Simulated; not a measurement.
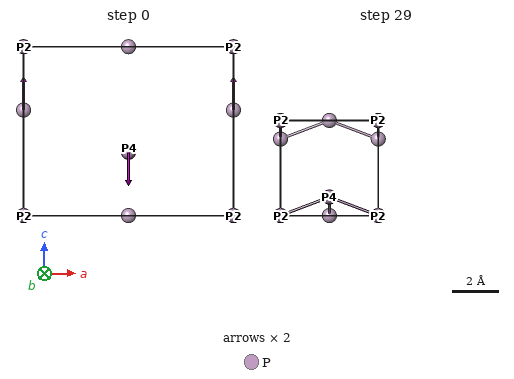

The structure of a crystal of P (set up in P4/nmm) before (left) and after (right) a relaxation, at one scale. The purple arrows give the displacements (the part carried along by the change of the cell is left out), magnified 2 times.

A ball-and-stick model of the cell of the calculation, seen along the b axis.

Case: no spin polarisation.

These are results of DFT r2SCAN, scalar-relativistic, plane waves, PAW, not measurements. (plane-wave cutoff 500 eV; k-point mesh 4 × 4 × 4; occupations gaussian; smearing width 0.02 eV; no spin polarisation; cell and atoms relaxed; force threshold 0.01 eV/Å; at most 60 steps)

Question: Describe what moved and what it gained.

Answer: The run was cut off at its time limit before the program reported convergence, but its last step already meets the force threshold: the largest component is 0.0023 eV/Å against 0.01 eV/Å. The pressure is within 0.01 GPa of its target. Over 27 accepted moves (29 points after the start) the energy falls by 21.220 eV per cell of the calculation. Largest force component: 0.32 eV/Å at the start, 0.0023 eV/Å at the end. Pressure: −0.69 GPa at the start and −0.01 GPa at the end. The line search rejected the trial steps at points 15, 27 of the run, counted from 0. The largest moves relative to the cell, 0.75 Å, are those of P atoms. The volume changes by −87.8 %, with a = b 9.200 → 4.282 Å (−53.5 %), c 7.400 → 4.167 Å (−43.7 %). Some distances before and after: P–P 5.372 → 2.290 Å. New near contacts form, among them: P–P (5.37 → 2.29 Å). The space group stays P4/nmm (No. 129). Cost: 11 min on 1 thread of Intel(R) Xeon(R) 6975P-C (Granite Rapids), with other jobs on the host, peak memory 2 GiB.

Limits of the set-up: without a dispersion correction the spacing of layers or molecules that only dispersion holds together is unreliable.
